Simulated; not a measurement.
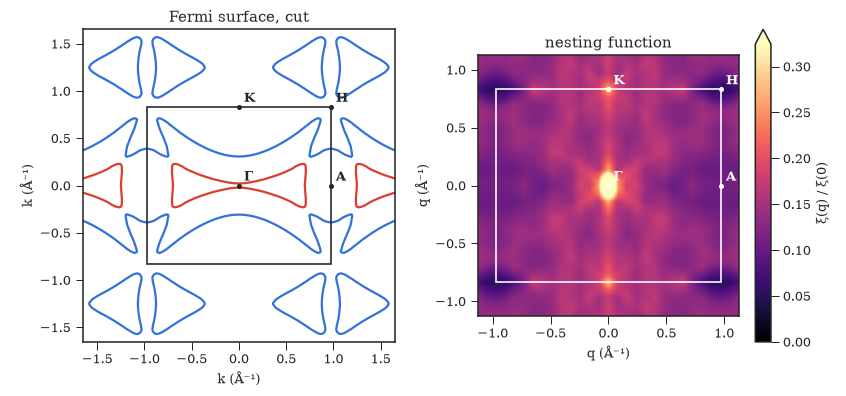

NaHg₂ in space group P6/mmm: a cut of the Fermi surface and the nesting function ξ(q) = Σ δ(ε_k) δ(ε_k+q) over all sheets (each δ a Gaussian as wide as the level changes between mesh points, at least 0.03 eV; heights depend on it), both in the plane through Γ, A and K.

These are results of DFT PBE, spin-orbit coupling, plane waves, PAW; levels and slopes on a dense k mesh at the converged density, not measurements. Non-magnetic. With an inversion centre and no moment every band is doubly degenerate; a pair is shown and named once. Mesh 18×18×24, interpolated with the band slopes. Unrelaxed database geometry.

Q: Where does the nesting function have its highest maximum apart from q = 0?

A: The highest maximum lies at K, at q = (0.33, 0.33, 0.00) in units of the primitive reciprocal vectors. It reaches 0.29 of the value at q = 0, against a mean of 0.14. A peak of ξ alone doesn't prove an instability there.

Necks and pockets thinner than about two mesh steps aren't resolved, so separate pockets may in truth be joined.

Cost: the run behind this (3 atoms in its input) took 4 min of wall time on one thread of Intel Xeon 6975P-C (Granite Rapids). Command: `dft run input.yaml --threads 1 --pin off --max-ram 3072MiB --backend cpu --events-out ev --progress --plain --runs-dir out`. The host was shared with other jobs. The program was a development build.
